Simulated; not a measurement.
The calculation's input:

```
crystal:
  lattice:
    - [10.774038296, 0.0, 0.0]
    - [0.0, 3.6678437518, 0.0]
    - [0.0, 0.0, 4.4512819952]
  atoms:
    - { symbol: Ge, position: [0.125778969, 0.25, 0.6348514297] }
    - { symbol: Ge, position: [0.874221031, 0.75, 0.3651485703] }
    - { symbol: Ge, position: [0.374221031, 0.75, 0.1348514297] }
    - { symbol: Ge, position: [0.625778969, 0.25, 0.8651485703] }
    - { symbol: S, position: [0.8471019409, 0.25, 0.0028091294] }
    - { symbol: S, position: [0.1528980591, 0.75, 0.9971908706] }
    - { symbol: S, position: [0.6528980591, 0.75, 0.5028091294] }
    - { symbol: S, position: [0.3471019409, 0.25, 0.4971908706] }
basis:
  ecutwfc: 500
kpoints:
  mp_grid: { grid: [4, 8, 6] }
  band_path:
    path:
      - [[0.0, 0.0, 0.0], [0.5, 0.0, 0.0], [0.5, 0.5, 0.0], [0.0, 0.5, 0.0], [0.0, 0.0, 0.0], [0.0, 0.0, 0.5], [0.5, 0.0, 0.5], [0.5, 0.5, 0.5], [0.0, 0.5, 0.5], [0.0, 0.0, 0.5]]
      - [[0.5, 0.0, 0.0], [0.5, 0.0, 0.5]]
      - [[0.0, 0.5, 0.0], [0.0, 0.5, 0.5]]
      - [[0.5, 0.5, 0.0], [0.5, 0.5, 0.5]]
    npoints: 14
hamiltonian:
  xc: r2scan
scf:
  occupations: { method: gaussian, width: 0.02 }
  n_extra_bands: 20
output:
  forces: true
  stress: true
  eigenvalues: true
  populations: true
  dos: { projected: true, de: 0.02, nscf_kmesh: { grid: [6, 12, 9] } }
  bader: true
  write_density: true
  write_potential: true
  elf: true
  volumetric_format: npy
```

Launched as:

```sh
dft run input.yaml --threads 1 --pin off --max-ram 2560MiB --backend cpu --events-out ev --progress --plain --runs-dir out
```

Below, planes, directions and counts refer to the conventional cell (a = 10.77 Å, b = 3.67 Å, c = 4.45 Å, α = 90.00°, β = 90.00°, γ = 90.00°).

Space group Pnma; a structure taken from a database or generated by program, which may or may not match a known phase.

Level of theory: DFT r2SCAN, scalar-relativistic, plane waves, PAW.

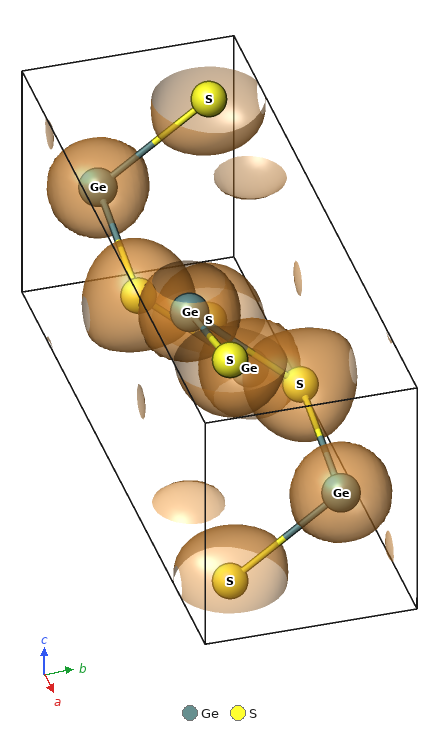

GeS. Isosurface of the valence electron density at 0.6 e/Å³ (orange), seen at an oblique angle. Sticks mark near contacts.

In a PAW calculation such maps are meaningful between the atoms, not at the nuclei.

Which contacts does the surface bridge?

Answer. At this value the density breaks into separate islands; it holds about 70 % of the electrons treated as valence (semicore included). It bridges none of the near contacts. It is pinched off along the shortest Ge–S (2.46 Å) contacts. On the grid the lowest density along these lines, outside the cores, is 0.46 e/Å³ (Ge–S, 2.46 Å).

Timing: the r2SCAN single point behind this (8 atoms in its input) took 1.9 min of wall time on one thread of AMD EPYC 9R45 (Zen 5), with a peak memory of 1.7 GiB. The host was shared, so the time is rough. The program was a development build.
